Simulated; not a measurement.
# Al: a changed input and its effect

System: Al (slab, 8 atoms in the cell).
Method of run 1: DFT PBE, scalar-relativistic, plane waves, PAW, no spin polarisation.

The structure derives from an entry of the Crystallography Open Database. Text and figures count atoms from 1; the logs count them from 0 in places.

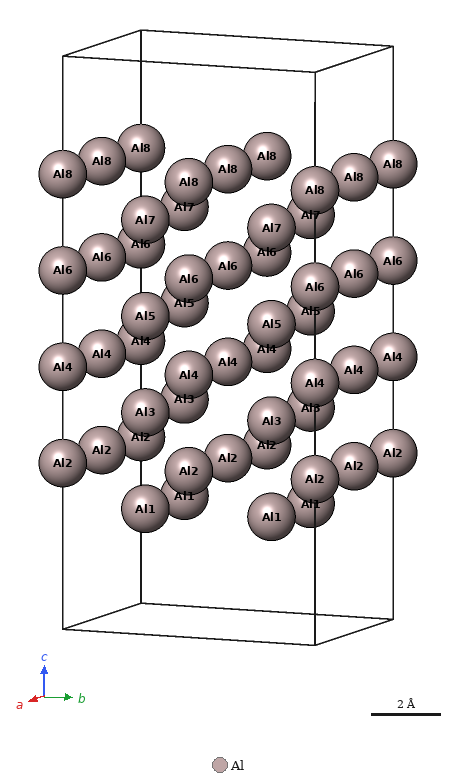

The input geometry (spheres-only view of the 2 × 2 repeat of the cell, with the vacuum cut short, seen slightly off an axis; atoms are numbered from 1 in the order of the input). An atom can appear more than once, as a periodic image.

**Input, run 1**
```yaml
crystal:
  lattice:
    - [2.857151384, 0.0, 0.0]
    - [0.0, 4.040622237, 0.0]
    - [0.0, 0.0, 25.0000298441]
  atoms:
    - { symbol: Al, position: [0.5, 0.5, 0.2999996419] }
    - { symbol: Al, position: [0.0, 0.0, 0.3571426013] }
    - { symbol: Al, position: [0.5, 0.5, 0.4142855608] }
    - { symbol: Al, position: [0.0, 0.0, 0.4714285203] }
    - { symbol: Al, position: [0.5, 0.5, 0.5285714797] }
    - { symbol: Al, position: [0.0, 0.0, 0.5857144392] }
    - { symbol: Al, position: [0.5, 0.5, 0.6428573987] }
    - { symbol: Al, position: [0.0, 0.0, 0.7000003581] }
basis:
  ecutwfc: 420
kpoints:
  mp_grid: { grid: [1, 9, 1] }
hamiltonian:
  xc: pbe
scf:
  occupations: { method: gaussian, width: 0.1 }
output:
  forces: true
  stress: true
  eigenvalues: true
efield:
  axis: 3
  dipole_correction: true
  ramp_width: 0.04
```

Command:
```bash
dft run input.yaml --threads 1 --pin off --max-ram 2560MiB --backend cpu --events-out ev --progress --plain --runs-dir out
```

Hardware: 1 thread of Intel Xeon @ 2.50GHz (Skylake/Cascade Lake), 192 GiB of memory available, shared host.

**Output, shortened to warnings, some set-up lines, iterations and results (run 1)**
```
Basis set: ecut = 420 eV, 5655 PW (Γ), exchange–correlation on 40×60×360 points (8 copies of the dense FFT grid, shifted against one another)
Symmetry: 4 space group operations
k-points: 5 of 9
Initial density: superposition of atomic densities (neutral atoms: chi_scale 0, normalization atom), corrected by the library's trained network
[...]
SCF iter   1: F=—  HF=-4319.289901 eV  |F-HF|=—  |Δ(HF+E_count)|=         —  Δρ=8.86e-3  dr2=4.83e0  ethr=1.77e-3  p=0.000 e·Å  D=4.32e-14 V/Å  ΔV_dip=-0.00 eV  …
SCF iter   2: F=—  HF=-4319.378166 eV  |F-HF|=—  |Δ(HF+E_count)|=   8.83e-2  Δρ=9.37e-3  dr2=5.22e0  ethr=1.77e-3  p=0.001 e·Å  D=4.13e-4 V/Å  ΔV_dip=-0.01 eV  …
SCF iter   3: F=—  HF=-4318.807710 eV  |F-HF|=—  |Δ(HF+E_count)|=   5.70e-1  Δρ=8.73e-4  dr2=1.95e-2  ethr=1.77e-3  p=0.000 e·Å  D=5.23e-5 V/Å  ΔV_dip=-0.00 eV  …
SCF iter   4: F=—  HF=-4318.807030 eV  |F-HF|=—  |Δ(HF+E_count)|=   6.80e-4  Δρ=2.37e-4  dr2=3.24e-3  ethr=8.13e-5  p=-0.000 e·Å  D=-2.21e-5 V/Å  ΔV_dip=0.00 eV  …
SCF iter   5: F=—  HF=-4318.806793 eV  |F-HF|=—  |Δ(HF+E_count)|=   2.37e-4  Δρ=1.01e-4  dr2=2.85e-4  ethr=1.35e-5  p=0.000 e·Å  D=6.32e-5 V/Å  ΔV_dip=-0.00 eV  …
SCF iter   6: F=—  HF=-4318.806731 eV  |F-HF|=—  |Δ(HF+E_count)|=   6.25e-5  Δρ=3.35e-5  dr2=5.15e-5  ethr=1.19e-6  p=-0.000 e·Å  D=-7.13e-5 V/Å  ΔV_dip=0.00 eV  …
SCF iter   7: F=—  HF=-4318.806894 eV  |F-HF|=—  |Δ(HF+E_count)|=   1.64e-4  Δρ=1.91e-5  dr2=4.90e-5  ethr=2.15e-7  p=0.000 e·Å  D=1.65e-4 V/Å  ΔV_dip=-0.00 eV  …
SCF iter   8: F=—  HF=-4318.806893 eV  |F-HF|=—  |Δ(HF+E_count)|=   1.50e-6  Δρ=7.11e-6  dr2=1.08e-6  ethr=2.04e-7  p=-0.000 e·Å  D=-2.08e-5 V/Å  ΔV_dip=0.00 eV  …
SCF iter   9: F=—  HF=-4318.806893 eV  |F-HF|=—  |Δ(HF+E_count)|=   1.44e-7  Δρ=2.25e-6  dr2=1.55e-7  ethr=4.50e-9  p=-0.000 e·Å  D=-9.71e-6 V/Å  ΔV_dip=0.00 eV  …
SCF iter  10: F=-4318.806893 eV  HF=-4318.806893 eV  |F-HF|=7.36e-8  |Δ(HF+E_count)|=   1.26e-9  Δρ=1.30e-6  dr2=6.72e-8  ethr=4.17e-10  p=0.000 e·Å  D=1.35e-5 V/Å  …
SCF 1 converged in 10 iterations: F = -4318.806893 eV  dr2 = 6.72e-8
SCF converged after 10 iterations
Free energy (F): -4318.806893 eV
Harris-Foulkes:  -4318.806893 eV  (|F-HF|=7.36e-8)
Internal energy: -4318.806753 eV  (E = F + TS)
E sigma→0 (E₀):  -4318.806823 eV
Entropy (-TS):   -0.000140 eV (-0.018 meV/atom)
Fermi energy:    0.987208 eV
Dipole field:    D = -0.000111 V/Å  (p = -0.000177 e·Å, saw-weighted, corrected)
Work function:   Φ+ = 5.2647 eV   Φ− = 5.2619 eV
Levels:          The Fermi level and band energies are counted from a zero that moves with the ramp; work functions are not
--- Per-component energies (eV) ---
  E_band       = -104.224080
  E_kinetic    = 151.471280
  E_local      = -5377.906598  (includes V_loc(G=0)·N_el)
  E_nonlocal   = 86.205435
  E_hartree    = 2645.372612
  E_xc         = -314.584255
  E_vxc        = -226.790113  (∫ρ·V_xc dr)
  E_paw        = -3737.032474  (= ΣΔE_a)
  E_vpaw       = -27.950192  (= ΣTr[D̂ρ^β])
  E_aug_tail   = -0.000014  (compensation charges beyond the density's cutoff)
  E_efield     = 0.000000  (sawtooth field / dipole correction)
  E_vefield    = 0.000000  (∫n·V_field dr)
  E_ewald      = 2227.667261
  E_smearing   = -0.000140  (= −TS)
  E_closure    = -0.000000  (closes the sum)
  Σ components = -4318.806893   (vs F -4318.806893, Δ=0.00e0)
--- Forces (eV/Å), atoms counted from 1 ---
  atom   1  Al     0.00000000     0.00000000    -2.03927725
  atom   2  Al     0.00000000     0.00000000    -1.21287960
  atom   3  Al     0.00000000     0.00000000    -0.11541807
  atom   4  Al     0.00000000     0.00000000    -0.15959382
  atom   5  Al     0.00000000     0.00000000     0.15951766
  atom   6  Al     0.00000000     0.00000000     0.11542141
  atom   7  Al     0.00000000     0.00000000     1.21292690
  atom   8  Al     0.00000000     0.00000000     2.03932618
  max |Σ_I F_I| component: 2.34e-5 eV/Å
--- Stress (GPa, compression-positive) ---
      -54.932248       0.000000       0.000000
        0.000000      15.600131       0.000000
        0.000000       0.000000      16.529403
  P = ⅓ Tr σ = -7.6009 GPa (-76.009 kbar)
```

The input of run 2 differs as follows (lines with − go, lines with + come):
```diff
-  mp_grid: { grid: [1, 9, 1] }
+  mp_grid: { grid: [12, 9, 1] }
+  write_density: true
+  write_potential: true
+  elf: true
+  volumetric_format: npy
```

What does this change do to the results?

The free energy of run 2 is 2525.7 meV per atom higher, which measures how much it depends on this numerical setting. The gap of 0.44 eV on the mesh closes. Between meshes this is a matter of sampling: the true gap is no larger than the smaller value. The largest force goes from 2.039 to 0.247 eV/Å. The work function goes from 5.26 to 4.13 eV. The SCF takes 6 iterations against 10. The irreducible k-points go from 5 to 35. On the same kind of shared host run 2 took about 5.4 times as long.

**Output, shortened to warnings, some set-up lines, iterations and results (run 2)**
```
WARN: The output density's exchange-correlation potential varies sharply where the density is thin. Do not read a vacuum level from v_tot or v_xc, or from such a field of the output density. On a cell that repeats whose density bears no net charge and no dipole along the vacuum's axis use v_es (v_loc + v_h of the components); under efield.dipole_correction with no amplitude use v_es + v_field, …
Basis set: ecut = 420 eV, 5655 PW (Γ), exchange–correlation on 40×60×360 points (8 copies of the dense FFT grid, shifted against one another)
Symmetry: 4 space group operations
k-points: 35 of 108
Initial density: superposition of atomic densities (neutral atoms: chi_scale 0, normalization atom), corrected by the library's trained network
[...]
SCF iter   1: F=—  HF=-4298.601531 eV  |F-HF|=—  |Δ(HF+E_count)|=         —  Δρ=1.12e-3  dr2=9.17e-3  ethr=1.77e-3  p=0.000 e·Å  D=4.32e-14 V/Å  ΔV_dip=-0.00 eV  …
SCF iter   2: F=—  HF=-4298.601413 eV  |F-HF|=—  |Δ(HF+E_count)|=   1.18e-4  Δρ=3.27e-4  dr2=9.64e-4  ethr=3.82e-5  p=0.000 e·Å  D=9.30e-6 V/Å  ΔV_dip=-0.00 eV  …
SCF iter   3: F=—  HF=-4298.601419 eV  |F-HF|=—  |Δ(HF+E_count)|=   5.94e-6  Δρ=1.03e-4  dr2=1.03e-4  ethr=4.01e-6  p=0.000 e·Å  D=8.89e-6 V/Å  ΔV_dip=-0.00 eV  …
SCF iter   4: F=—  HF=-4298.601420 eV  |F-HF|=—  |Δ(HF+E_count)|=   1.64e-6  Δρ=2.41e-5  dr2=2.17e-6  ethr=4.29e-7  p=-0.000 e·Å  D=-5.75e-6 V/Å  ΔV_dip=0.00 eV  …
SCF iter   5: F=—  HF=-4298.601611 eV  |F-HF|=—  |Δ(HF+E_count)|=   1.91e-4  Δρ=5.79e-6  dr2=2.13e-7  ethr=9.04e-9  p=0.000 e·Å  D=4.49e-6 V/Å  ΔV_dip=-0.00 eV  …
SCF iter   6: F=-4298.601611 eV  HF=-4298.601611 eV  |F-HF|=4.39e-9  |Δ(HF+E_count)|=   1.54e-7  Δρ=9.64e-7  dr2=5.49e-9  ethr=4.17e-10  p=-0.000 e·Å  D=-1.77e-6 V/Å  …
SCF 1 converged in 6 iterations: F = -4298.601611 eV  dr2 = 5.49e-9
WARN: The output density's exchange-correlation potential varies sharply where the density is thin. Do not read a vacuum level from v_tot or v_xc, or from such a field of the output density. On a cell that repeats whose density bears no net charge and no dipole along the vacuum's axis use v_es …
SCF converged after 6 iterations
Free energy (F): -4298.601611 eV
Harris-Foulkes:  -4298.601611 eV  (|F-HF|=4.39e-9)
Internal energy: -4298.584865 eV  (E = F + TS)
E sigma→0 (E₀):  -4298.593238 eV
Entropy (-TS):   -0.016746 eV (-2.093 meV/atom)
Fermi energy:    1.422997 eV
Dipole field:    D = 0.000030 V/Å  (p = 0.000048 e·Å, saw-weighted, corrected)
Work function:   Φ+ = 4.1348 eV   Φ− = 4.1356 eV
[...]
```

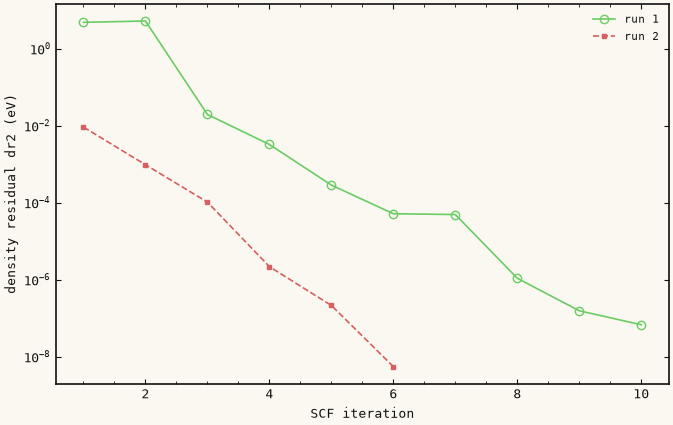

Convergence of the two runs: density residual dr2 against the SCF iteration. Run 1 takes 10 iterations in all, and run 2 takes 6.

**The two runs side by side**

| quantity | run 1 | run 2 |
| --- | --- | --- |
| outcome | converged | converged |
| free energy per atom (eV) | −539.8509 | −537.3252 |
| energy per atom, smearing taken to zero (eV) | −539.8509 | −537.3242 |
| gap on the mesh (eV) | 0.44 | 0.00 |
| work function (eV) | 5.26 | 4.13 |
| largest force (eV/Å) | 2.039 | 0.247 |
| SCF iterations | 10 | 6 |
| irreducible k-points | 5 | 35 |
| plane waves at Γ | 5655 | 5655 |
| wall time (shared host) | 5.4 s | 29 s |

For run 1: The mesh needn't hold the band edges, so the true gap of this method can differ. The k-point mesh may be coarse for a cell of this size, so the results may not be converged. For run 2: Warnings: the exchange-correlation potential is rough where the density is thin.
